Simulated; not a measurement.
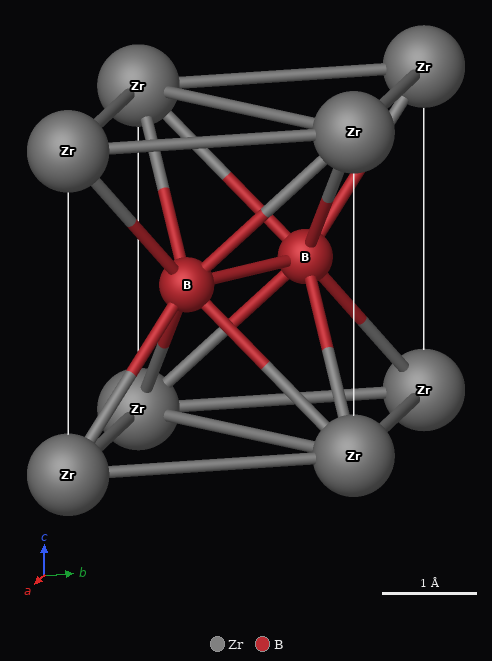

Lattice vibrations of solid ZrB2, at the zone centre. Style: ball-and-stick. Shown: the cell of the calculation, slightly off an axis.

Level of theory: DFT PBE, scalar-relativistic, plane waves, PAW.

Input file:
```yaml
crystal:
  lattice:
    - [3.1717138117, 2.9e-09, 0.0]
    - [-1.5858569084, 2.746784733, 0.0]
    - [0.0, 0.0, 3.5417477847]
  atoms:
    - { symbol: Zr, position: [0.0, 0.0, 0.0] }
    - { symbol: B, position: [0.3333333333, 0.6666666667, 0.5] }
    - { symbol: B, position: [0.6666666667, 0.3333333333, 0.5] }
basis:
  ecutwfc: 420
kpoints:
  mp_grid: { grid: [18, 18, 14] }
hamiltonian:
  xc: pbe
scf:
  occupations: { method: fermi_dirac, width: 0.15 }
output:
  eigenvalues: true
phonons:
  method: dfpt
  eigenvectors: true
  qmesh: [3, 3, 2]
  temperatures: { t_max: 1000, t_step: 100 }
  qpath:
    path:
      - [[0.0, 0.0, 0.0], [0.5, 0.0, 0.0], [0.33333333, 0.33333333, 0.0], [0.0, 0.0, 0.0], [0.0, 0.0, 0.5], [0.5, 0.0, 0.5], [0.33333333, 0.33333333, 0.5], [0.0, 0.0, 0.5]]
      - [[0.5, 0.0, 0.5], [0.5, 0.0, 0.0]]
      - [[0.33333333, 0.33333333, 0.5], [0.33333333, 0.33333333, 0.0]]
    npoints: 8
```

Run as
```bash
dft run input.yaml --threads 1 --pin off --max-ram 2560MiB --backend cpu --events-out ev --progress --plain --runs-dir out
```

The frequencies depend somewhat on the k-mesh and the smearing.

> List the optical modes.

The calculation's cell holds 3 atoms, so there are 6 optical modes, in 4 levels. The optical modes span E₁u + A₂u + B₁g + E₂g. No level is unstable.

```
level  symmetry  frequency (cm⁻¹)         activity
    1       E₁u               448  infrared-active
    2       A₂u               466  infrared-active
    3       B₁g               550           silent
    4       E₂g               765     Raman-active
```

In this calculation the crystal has no gap, so free carriers would screen its infrared response.

The modes drawn as arrows (one member of each degenerate set):

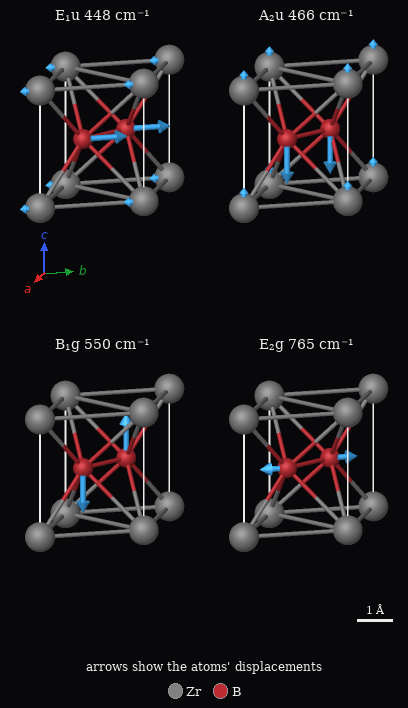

Run time: the PBE phonon run behind this needed 5.8 min on one thread of AMD EPYC 9R45 (Zen 5), with a peak memory of 1.8 GiB. The host was shared, so the time is rough. The program was a development build.
